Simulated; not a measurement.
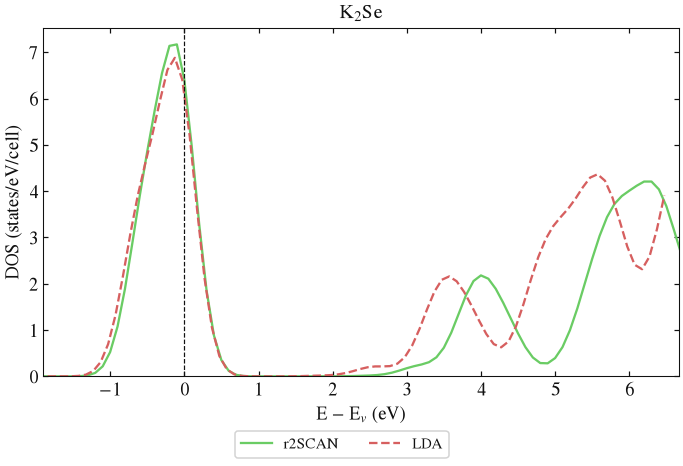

Total densities of states of antifluorite-type K$_{2}$Se, space group Fm-3m, 3 atoms in the primitive cell (cubic a = 7.676 Å), by two methods on the same cell. The DOS curves are built from the levels of the k mesh with Gaussians 0.55 eV wide, which also blur the band edges; ripples of that width can come from the mesh. Each is counted from its own valence-band top.

**What changes from one method to the other?**

r2SCAN gives a gap of 2.55 eV and LDA gives a gap of 1.90 eV.

Settings. r2SCAN: built-in PAW, no spin polarisation, no spin-orbit coupling, 6×6×6 k mesh, 500 eV cutoff, Fermi-Dirac smearing of 0.05 eV. LDA: built-in PAW, no spin polarisation, no spin-orbit coupling, 6×6×6 k mesh, 420 eV cutoff, Fermi-Dirac smearing of 0.05 eV.

Gaps are the smallest over all k points computed. Spin-orbit coupling is left out, which matters for Se. The PAW data sets were made with another functional. LDA, GGA and most meta-GGA functionals understate gaps.

Wall-clock times with 3 atoms in the input: LDA band structure, 12 s on one thread of Intel Xeon at 2.3 GHz; r2SCAN band structure, 16 s on 2 threads of Intel Xeon Platinum 8375C (Ice Lake). The times give a sense of scale, and aren't a controlled comparison. The hosts were shared, and the program was a development build.
